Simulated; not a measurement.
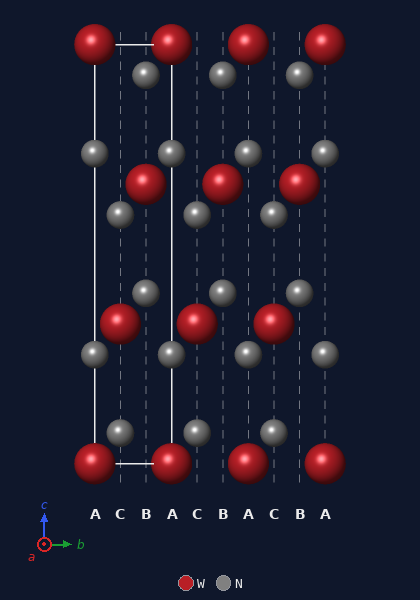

The picture looks along a close-packed row of the hexagonal mesh; c points upwards. The dashed lines mark the three columns A (0, 0), B (1/3, 2/3) and C (2/3, 1/3). The sequence starts with the first layer at or above the cell's origin.

The compound is WN2 (space group R-3m, No. 166), taken as the end point of a relaxation with DFT PBE+D3(BJ), scalar-relativistic, plane waves, PAW.

Q: List the layers of one repeat.

A: W(A) – N(C) – N(A) – W(C) – N(B) – N(C) – W(B) – N(A) – N(B) (nine layers in 14.21 Å).

Q: How are the N layers alone stacked?

A: N layers alone: CABCAB, the cubic close-packed type.

Q: Which positions between or in the N layers do the other atoms fill?

A: W: three octahedral sites, counted in one hexagonal cell. Three of the six gaps between N layers are empty, 2.66 Å wide.

Q: What short polytype symbol fits?

A: Polytype symbol 3R, the symbol of a layered MX2 polytype (number of slabs in the repeat and lattice).

A run of the PBE+D3(BJ) cell relaxation behind this (3 atoms in its input) took 37 s of wall time on one thread of Intel Xeon 6975P-C (Granite Rapids). The host was shared, so the time is rough. The program was a development build.
